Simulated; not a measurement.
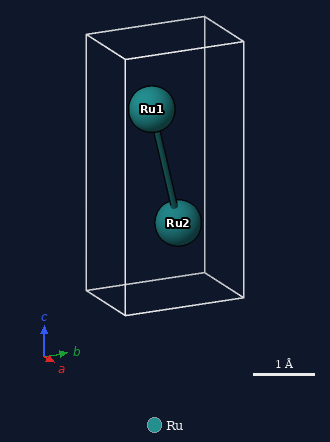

**Figure 1.** The structure (ball-and-stick view of the cell of the calculation, seen slightly off an axis; atoms are numbered from 1 in the order of the input). Near neighbours in the crystal (not all of them lie inside the picture): Ru has 12 Ru at 2.63 to 2.69 Å.

**Ru: a changed input and its effect**

System: Ru (P6₃/mmc, 2 atoms in the cell).
Method of run 1: Kohn-Sham DFT of a periodic cell, r2SCANh, built-in PAW, no spin polarisation.

The structure derives from an entry of the Crystallography Open Database. Text and figures count atoms from 1; the logs count them from 0 in places.

**Input, run 1**
```yaml
crystal:
  lattice:
    - [2.6876397213, 0.0, 0.0]
    - [-1.3438198606, 2.3275642749, 0.0]
    - [0.0, 0.0, 4.2531615502]
  atoms:
    - { symbol: Ru, position: [0.6666666667, 0.3333333333, 0.75] }
    - { symbol: Ru, position: [0.3333333333, 0.6666666667, 0.25] }
hamiltonian:
  xc: r2scanh
  pseudopotentials: { kind: paw }
kpoints:
  mp_grid: { grid: [6, 6, 3] }
scf:
  occupations: { method: fermi_dirac, width: 0.05 }
output:
  forces: true
  stress: true
  eigenvalues: true
```

Command:
```bash
dft run input.yaml --threads 2 --pin off --max-ram 5632MiB --backend cpu --events-out ev --progress --plain --runs-dir out
```

Hardware: 2 threads of Intel Xeon @ 2.50GHz (Skylake/Cascade Lake), 189 GiB of memory available, shared host.

**Output, shortened to warnings, some set-up lines, iterations and results (run 1)**
```
Warning: output.stress: scf.convergence.dr2_threshold = 1e-7 eV (the SCF's general default) is looser than the 2e-10 eV advised for a printed stress (1e-10 eV for each atom of the cell: 2). What an SCF threshold leaves in a stress goes as its square root, and in the free energy as the threshold itself, and one threshold admits the most on a small cell: of the crystals measured, under no hybrid …
Warning: output.stress: scf.exx.energy_threshold = 1e-6 eV is looser than the 2e-8 eV advised for a stress under a hybrid functional (1e-8 eV for each atom of the cell: 2). Every SCF of the exchange loop can meet its threshold on dr2 while the loop round them stops early: no threshold on dr2 bounds what that leaves in the stress. Set scf.exx.energy_threshold to 2e-8 eV or tighter. The threshold …
Basis set: ecut = 500 eV, 687 PW (Γ), exchange–correlation on 80×80×128 points (64 copies of the dense FFT grid, shifted against one another)
Symmetry: 24 space group operations
k-points: 14 of 108
Initial density: superposition of atomic densities (neutral atoms: chi_scale 0, normalization atom), corrected by the library's trained network
[...]
SCF iter   1: F=—  HF=-11781.304449 eV  |F-HF|=—  |Δ(HF+E_count)|=         —  Δρ=1.37e-2  dr2=1.51e-2  dr2_τ=1.61e-2  ethr=1.77e-3  ⟨swp⟩=5.7  Hψ=1033  notcnv=0
SCF iter   2: F=—  HF=-11781.326829 eV  |F-HF|=—  |Δ(HF+E_count)|=   2.24e-2  Δρ=6.52e-3  dr2=2.48e-3  dr2_τ=3.17e-4  ethr=4.71e-5  ⟨swp⟩=3.1  Hψ=751  notcnv=0
SCF iter   3: F=—  HF=-11781.329016 eV  |F-HF|=—  |Δ(HF+E_count)|=   2.19e-3  Δρ=2.86e-3  dr2=4.42e-4  dr2_τ=6.54e-5  ethr=7.76e-6  ⟨swp⟩=3.0  Hψ=558  notcnv=0
SCF iter   4: F=—  HF=-11781.329666 eV  |F-HF|=—  |Δ(HF+E_count)|=   6.50e-4  Δρ=2.24e-4  dr2=4.07e-6  dr2_τ=1.31e-6  ethr=1.13e-8  ⟨swp⟩=3.1  Hψ=1340  notcnv=0
SCF iter   5: F=—  HF=-11781.329672 eV  |F-HF|=—  |Δ(HF+E_count)|=   5.73e-6  Δρ=5.77e-5  dr2=2.84e-7  dr2_τ=3.49e-8  ethr=1.13e-8  ⟨swp⟩=3.0  Hψ=612  notcnv=0
[... 8 lines ...]
SCF 2 converged in 5 iterations: F = -11779.902473 eV  dr2 = 9.51e-8
SCF iter   1: F=—  HF=-11779.902492 eV  |F-HF|=—  |Δ(HF+E_count)|=         —  Δρ=4.47e-5  dr2=1.35e-7  dr2_τ=1.05e-7  ethr=1.48e-8  ⟨swp⟩=4.0  Hψ=742  notcnv=0
SCF iter   2: F=—  HF=-11779.902492 eV  |F-HF|=—  |Δ(HF+E_count)|=   1.69e-8  Δρ=2.17e-5  dr2=2.72e-8  dr2_τ=8.68e-9  ethr=4.19e-10  ⟨swp⟩=2.8  Hψ=521  notcnv=0
SCF iter   3: F=-11779.902492 eV  HF=-11779.902492 eV  |F-HF|=1.10e-9  |Δ(HF+E_count)|=   9.47e-9  Δρ=3.33e-6  dr2=2.04e-9  dr2_τ=3.92e-10  ethr=8.50e-11  ⟨swp⟩=3.0  Hψ=596  …
SCF 3 converged in 3 iterations: F = -11779.902492 eV  dr2 = 2.04e-9
  Residual-converged pass: ⟨swp⟩=3.0  Hψ=563  notcnv=0  max |occ|·‖R‖ = 2.3e-6 eV (tolerance 2.4e-6 eV)  dr2=1.97e-9  dr2_τ=3.87e-10  dr2_onsite=2.66e-10  max |Δocc| = 2.1e-13
hybrid outer 2: dexx = +8.739e-9 eV, tail = 5.51e-9 eV, Δε = 4.32e-4 eV (about 3.58e-5 eV left of the loop's levels)
hybrid SCF converged: 2 outer / 8 inner (+7 warm-up), last move |dexx| = 8.74e-9 eV, tail = 5.51e-9 eV
Stability not checked: this state was not tested for a lower state beside it, because the functional holds exact exchange (a hybrid, or Hartree-Fock), whose exchange loop this test does not read (fock_operator; see scf.lower_state_search)
Free energy (F): -11779.902492 eV
Frozen-core exchange: fock
Harris-Foulkes:  -11779.902492 eV  (|F-HF|=1.10e-9)
Internal energy: -11779.899732 eV  (E = F + TS)
E sigma→0 (E₀):  -11779.901112 eV
Entropy (-TS):   -0.002759 eV (-1.380 meV/atom)
Fermi energy:    23.852208 eV
--- Per-component energies (eV) ---
  E_band       = -152.076884
  E_kinetic    = 1029.392949
  E_local      = -2465.465241  (includes V_loc(G=0)·N_el)
  E_nonlocal   = 683.458967
  E_hartree    = 790.968355
  E_xc         = -335.983578
  E_vxc        = -484.097442  (∫ρ·V_xc dr)
  E_exx        = -48.922563  (= α·E_x^exact, valence–valence)
  E_paw        = -6939.819018  (= ΣΔE_a)
  E_vpaw       = -432.451000  (= ΣTr[D̂ρ^β])
  E_aug_tail   = 0.000191  (compensation charges beyond the density's cutoff)
  E_vtau       = 32.990721  (kinetic-family band-sum trace: ∫τ·v_τ [+ j·A + Jᵃ·Aᵃ] dr)
  E_ewald      = -4492.607910
  E_core_change = -0.921885  (= ΣΔE_core)
  E_smearing   = -0.002759  (= −TS)
  E_closure    = 0.000001  (closes the sum)
  Σ components = -11779.902492   (vs F -11779.902492, Δ=0.00e0)
--- Forces (eV/Å), atoms counted from 1 ---
  atom   1  Ru     0.00000000     0.00000000     0.00000000
  atom   2  Ru    -0.00000000    -0.00000000     0.00000000
  max |Σ_I F_I| component: 2.31e-18 eV/Å
--- Stress (GPa, compression-positive) ---
        3.665308       0.000000       0.000000
        0.000000       3.665308       0.000000
        0.000000       0.000000      -4.589955
  P = ⅓ Tr σ = 0.9136 GPa (9.136 kbar)
```

The input of run 2 differs as follows (lines with − go, lines with + come):
```diff
-    - [2.6876397213, 0.0, 0.0]
-    - [-1.3438198606, 2.3275642749, 0.0]
-    - [0.0, 0.0, 4.2531615502]
+    - [2.6692306523, 0.0, 0.0]
+    - [-1.3346153261, 2.3116215535, 0.0]
+    - [0.0, 0.0, 4.2240293924]
```

How does run 2 compare with run 1?

With the same functional and potentials, run 2 lies 8.1 meV per atom higher. The pressure goes from 0.91 to 8.73 GPa. The volume per atom goes from 13.30 to 13.03 Å³. The cell is scaled evenly with the atoms at fixed fractional positions, so −ΔP/Δ ln V estimates the bulk modulus midway between the two volumes: about 380 GPa. The number of SCF iterations is the same. The plane waves at Γ go from 687 to 639.

**Output, shortened to warnings, some set-up lines, iterations and results (run 2)**
```
Warning: output.stress: scf.convergence.dr2_threshold = 1e-7 eV (the SCF's general default) is looser than the 2e-10 eV advised for a printed stress (1e-10 eV for each atom of the cell: 2). What an SCF threshold leaves in a stress goes as its square root, and in the free energy as the threshold itself, and one threshold admits the most on a small cell: of the crystals measured, under no hybrid …
Warning: output.stress: scf.exx.energy_threshold = 1e-6 eV is looser than the 2e-8 eV advised for a stress under a hybrid functional (1e-8 eV for each atom of the cell: 2). Every SCF of the exchange loop can meet its threshold on dr2 while the loop round them stops early: no threshold on dr2 bounds what that leaves in the stress. Set scf.exx.energy_threshold to 2e-8 eV or tighter. The threshold …
Basis set: ecut = 500 eV, 639 PW (Γ), exchange–correlation on 80×80×128 points (64 copies of the dense FFT grid, shifted against one another)
Symmetry: 24 space group operations
k-points: 14 of 108
Initial density: superposition of atomic densities (neutral atoms: chi_scale 0, normalization atom), corrected by the library's trained network
[...]
SCF iter   1: F=—  HF=-11781.271161 eV  |F-HF|=—  |Δ(HF+E_count)|=         —  Δρ=1.39e-2  dr2=1.56e-2  dr2_τ=1.67e-2  ethr=1.77e-3  ⟨swp⟩=5.9  Hψ=1040  notcnv=0
SCF iter   2: F=—  HF=-11781.293820 eV  |F-HF|=—  |Δ(HF+E_count)|=   2.27e-2  Δρ=6.56e-3  dr2=2.46e-3  dr2_τ=3.28e-4  ethr=4.86e-5  ⟨swp⟩=3.1  Hψ=748  notcnv=0
SCF iter   3: F=—  HF=-11781.295952 eV  |F-HF|=—  |Δ(HF+E_count)|=   2.13e-3  Δρ=2.95e-3  dr2=4.53e-4  dr2_τ=6.34e-5  ethr=7.68e-6  ⟨swp⟩=3.0  Hψ=553  notcnv=0
SCF iter   4: F=—  HF=-11781.296638 eV  |F-HF|=—  |Δ(HF+E_count)|=   6.87e-4  Δρ=2.27e-4  dr2=4.00e-6  dr2_τ=1.12e-6  ethr=1.11e-8  ⟨swp⟩=3.2  Hψ=1336  notcnv=0
SCF iter   5: F=—  HF=-11781.296644 eV  |F-HF|=—  |Δ(HF+E_count)|=   5.71e-6  Δρ=4.98e-5  dr2=2.01e-7  dr2_τ=4.23e-8  ethr=1.11e-8  ⟨swp⟩=3.0  Hψ=615  notcnv=0
[... 8 lines ...]
SCF 2 converged in 5 iterations: F = -11779.886365 eV  dr2 = 8.84e-8
SCF iter   1: F=—  HF=-11779.886383 eV  |F-HF|=—  |Δ(HF+E_count)|=         —  Δρ=4.30e-5  dr2=1.30e-7  dr2_τ=9.81e-8  ethr=1.45e-8  ⟨swp⟩=4.1  Hψ=748  notcnv=0
SCF iter   2: F=—  HF=-11779.886383 eV  |F-HF|=—  |Δ(HF+E_count)|=   1.36e-8  Δρ=2.09e-5  dr2=2.44e-8  dr2_τ=8.66e-9  ethr=4.05e-10  ⟨swp⟩=2.9  Hψ=535  notcnv=0
SCF iter   3: F=-11779.886383 eV  HF=-11779.886383 eV  |F-HF|=1.01e-9  |Δ(HF+E_count)|=   8.58e-9  Δρ=3.65e-6  dr2=2.22e-9  dr2_τ=4.60e-10  ethr=7.60e-11  ⟨swp⟩=3.0  Hψ=598  …
SCF 3 converged in 3 iterations: F = -11779.886383 eV  dr2 = 2.22e-9
  Residual-converged pass: ⟨swp⟩=3.0  Hψ=558  notcnv=0  max |occ|·‖R‖ = 2.4e-6 eV (tolerance 2.4e-6 eV)  dr2=2.18e-9  dr2_τ=4.59e-10  dr2_onsite=2.97e-10  max |Δocc| = 1.8e-13
hybrid outer 2: dexx = +7.375e-9 eV, tail = 6.07e-9 eV, Δε = 3.60e-4 eV (about 3.12e-5 eV left of the loop's levels)
hybrid SCF converged: 2 outer / 8 inner (+7 warm-up), last move |dexx| = 7.38e-9 eV, tail = 6.07e-9 eV
Stability not checked: this state was not tested for a lower state beside it, because the functional holds exact exchange (a hybrid, or Hartree-Fock), whose exchange loop this test does not read (fock_operator; see scf.lower_state_search)
Free energy (F): -11779.886383 eV
Frozen-core exchange: fock
Harris-Foulkes:  -11779.886383 eV  (|F-HF|=1.01e-9)
Internal energy: -11779.883896 eV  (E = F + TS)
E sigma→0 (E₀):  -11779.885140 eV
Entropy (-TS):   -0.002487 eV (-1.244 meV/atom)
Fermi energy:    24.465257 eV
--- Per-component energies (eV) ---
  E_band       = -134.584085
  E_kinetic    = 1031.344632
  E_local      = -2422.634273  (includes V_loc(G=0)·N_el)
  E_nonlocal   = 683.660376
  E_hartree    = 777.848178
  E_xc         = -336.618650
  E_vxc        = -485.043498  (∫ρ·V_xc dr)
  E_exx        = -49.003505  (= α·E_x^exact, valence–valence)
  E_paw        = -6939.966556  (= ΣΔE_a)
  E_vpaw       = -432.645009  (= ΣTr[D̂ρ^β])
  E_aug_tail   = 0.000180  (compensation charges beyond the density's cutoff)
  E_vtau       = 33.041715  (kinetic-family band-sum trace: ∫τ·v_τ [+ j·A + Jᵃ·Aᵃ] dr)
  E_ewald      = -4523.592392
  E_core_change = -0.921885  (= ΣΔE_core)
  E_smearing   = -0.002487  (= −TS)
  E_closure    = 0.000001  (closes the sum)
  Σ components = -11779.886383   (vs F -11779.886383, Δ=-1.82e-12)
--- Forces (eV/Å), atoms counted from 1 ---
  atom   1  Ru    -0.00000000    -0.00000000     0.00000000
  atom   2  Ru     0.00000000     0.00000000    -0.00000000
  max |Σ_I F_I| component: 2.31e-18 eV/Å
--- Stress (GPa, compression-positive) ---
       11.469054       0.000000       0.000000
        0.000000      11.469054      -0.000000
        0.000000      -0.000000       3.241644
  P = ⅓ Tr σ = 8.7266 GPa (87.266 kbar)
```

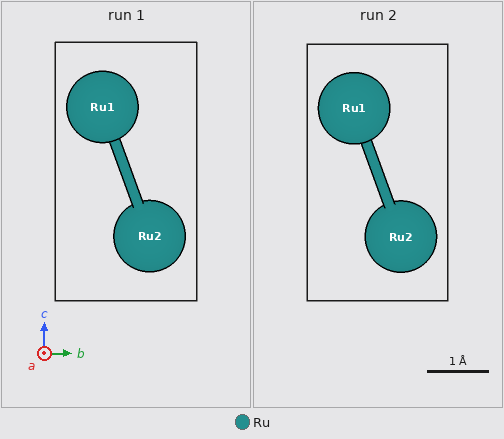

**Figure 2.** The two input geometries at one scale (ball-and-stick view of the cell of the calculation, along the a axis). The atoms keep their places relative to the cell (all moves are under 0.005 Å). The volume changes by −2.0 %, with a = b 2.688 → 2.669 Å (−0.7 %), c 4.253 → 4.224 Å (−0.7 %). Among the contacts that change: Ru1–Ru1 2.688 → 2.669 Å, Ru1–Ru2 2.633 → 2.614 Å.

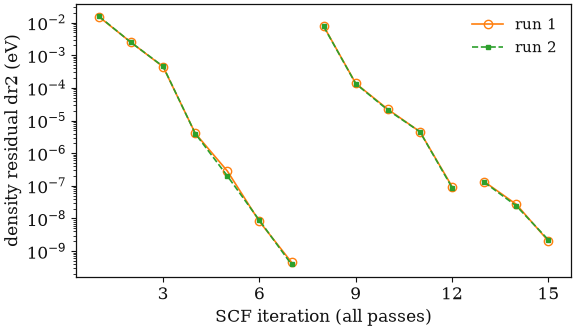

**Figure 3.** Convergence of the two runs: density residual dr2 against the SCF iteration. A break in a curve parts two SCF passes. Run 1 takes 15 iterations in all, and run 2 takes 15.

**The two runs side by side**

```csv
quantity,run 1,run 2
outcome,converged,converged
free energy per atom (eV),−5889.9512,−5889.9432
"energy per atom, smearing taken to zero (eV)",−5889.9506,−5889.9426
gap on the mesh (eV),0.00,0.00
pressure (GPa),0.91,8.73
volume per atom (Å³),13.30,13.03
largest force (eV/Å),0.000,0.000
SCF iterations,15,15
irreducible k-points,14,14
plane waves at Γ,687,639
wall time (shared host),24 s,24 s
```

For both runs: Warnings: the exchange loop's threshold is looser than advised for the stress; the SCF threshold is looser than advised for the printed stress. The k-point mesh may be coarse for a cell of this size, so the results may not be converged.
